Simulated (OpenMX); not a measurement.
## Energy of Mo along an even scaling of the cell

System: Mo (Im-3m, 1 atom in the cell).
Method: Kohn-Sham DFT of a periodic cell, PBE, OpenMX 2013 PBE set, no spin polarisation (OpenMX 3.8.5).

The 7 runs differ only in the geometry, by an even scaling of the cell at fixed fractional positions. The structure derives from a Materials Project entry.

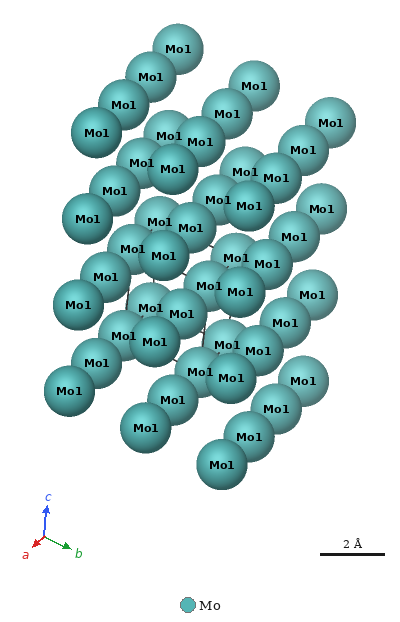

Figure 1. The structure of run 4 (spheres-only view of the cell of the calculation, repeated 3 × 2 × 3, seen slightly off an axis; atoms are numbered from 1 in the order of the input). An atom can appear more than once, as a periodic image.

## Input of run 4
```
System.CurrrentDirectory             ./
System.Name                          Mo
DATA.PATH                            ./DFT_DATA13
level.of.stdout                      1
level.of.fileout                     1
Species.Number                       1
<Definition.of.Atomic.Species
  Mo  Mo7.0-s3p2d1           Mo_PBE13
Definition.of.Atomic.Species>

Atoms.Number                         1
Atoms.SpeciesAndCoordinates.Unit     FRAC
<Atoms.SpeciesAndCoordinates
    1  Mo    0.0000000000    0.0000000000    0.0000000000   7.000  7.000
Atoms.SpeciesAndCoordinates>

Atoms.UnitVectors.Unit               Ang
<Atoms.UnitVectors
    -1.5838089719    1.5838089719    1.5838089719
     1.5838089719   -1.5838089719    1.5838089719
     1.5838089719    1.5838089719   -1.5838089719
Atoms.UnitVectors>

scf.XcType                           GGA-PBE
scf.SpinPolarization                 off
scf.ElectronicTemperature            580.226
scf.energycutoff                     400.0
scf.maxIter                          100
scf.EigenvalueSolver                 band
scf.Kgrid                            13 13 13
scf.Mixing.Type                      rmm-diisk
scf.Init.Mixing.Weight               0.05
scf.Min.Mixing.Weight                0.001
scf.Max.Mixing.Weight                0.3
scf.Mixing.History                   25
scf.Mixing.StartPulay                8
scf.criterion                        1.0e-8
scf.stress.tensor                    on
MD.Type                              nomd
Band.dispersion                      on
Band.Nkpath                          6
<Band.kpath
   17   0.000000  0.000000  0.000000    0.500000 -0.500000  0.500000  G H
   12   0.500000 -0.500000  0.500000    0.000000  0.000000  0.500000  H N
   12   0.000000  0.000000  0.500000    0.000000  0.000000  0.000000  N G
   15   0.000000  0.000000  0.000000    0.250000  0.250000  0.250000  G P
   15   0.250000  0.250000  0.250000    0.500000 -0.500000  0.500000  P H
    9   0.250000  0.250000  0.250000    0.000000  0.000000  0.500000  P N
Band.kpath>
```

Command:
```bash
openmx Mo.dat -nt 1 > Mo.std
```

Lattice vectors (Å) and fractional positions of run 4:
```
  -1.583809    1.583809    1.583809
   1.583809   -1.583809    1.583809
   1.583809    1.583809   -1.583809
Mo  0.000000  0.000000  0.000000
```

Run 3 has the same physical settings and fractional positions; its lattice vectors (Å) are:
```
  -1.573179    1.573179    1.573179
   1.573179   -1.573179    1.573179
   1.573179    1.573179   -1.573179
```

## Results, with one run withheld

| run | volume per atom (Å³) | free energy per atom, from the lowest run given (meV) |
| --- | --- | --- |
| 1 | 14.938 | 77.83 |
| 2 | 15.256 | 38.84 |
| 3 | 15.574 | ? |
| 4 | 15.892 | 1.42 |
| 5 | 16.209 | 0.00 |
| 6 | 16.527 | 8.83 |
| 7 | 16.845 | 26.96 |

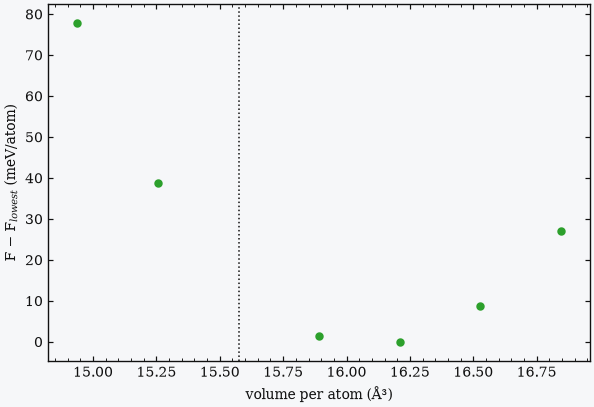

Figure 2. Free energy per atom of the runs given; the dotted line marks run 3.

What should run 3 give?

A cubic polynomial in V^(−2/3) (the Birch–Murnaghan form), fitted to the 6 runs given, misses them by at most 0.10 meV per atom. With x = V^(−2/3) − 0.15801 Å⁻², it reads F = 0.75503 + 2706.9 x + 1.2381e+06 x² + 7.3826e+05 x³ (meV per atom). At run 3 it gives 13.87 meV per atom, and the run itself gives 13.79. The fit has its minimum at 16.088 Å³ per atom, where V d²F/dV² gives 269 GPa: the bulk modulus at this level, since symmetry fixes the shape and the positions.

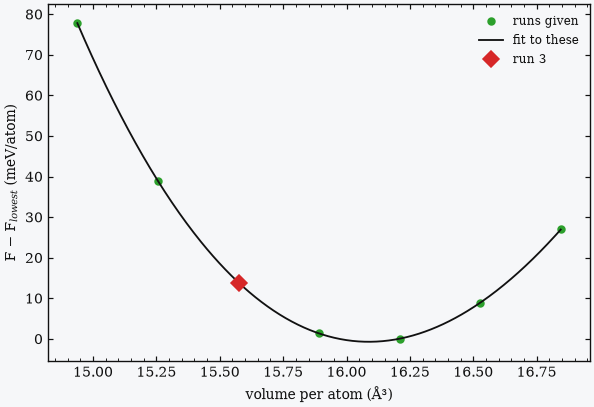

Figure 3. The fit and the withheld run.

## Some lines of the output (run 3)
```
[...]
  Cell_Volume =    105.097157667307 (Bohr^3)
        Total energy (Hartree) at MD = 1
   kloop=0
   kloop=1
   kloop=1098
```

Notes: With a small basis of atomic orbitals these values can differ much from converged plane-wave results.

Wall-clock times: PBE single point (6 runs), 32 to 38 s each; PBE band structure, 35 s. They ran on one thread of Arm Neoverse V1. This isn't a like-for-like benchmark. The hosts were shared with other jobs, which can slow a run.
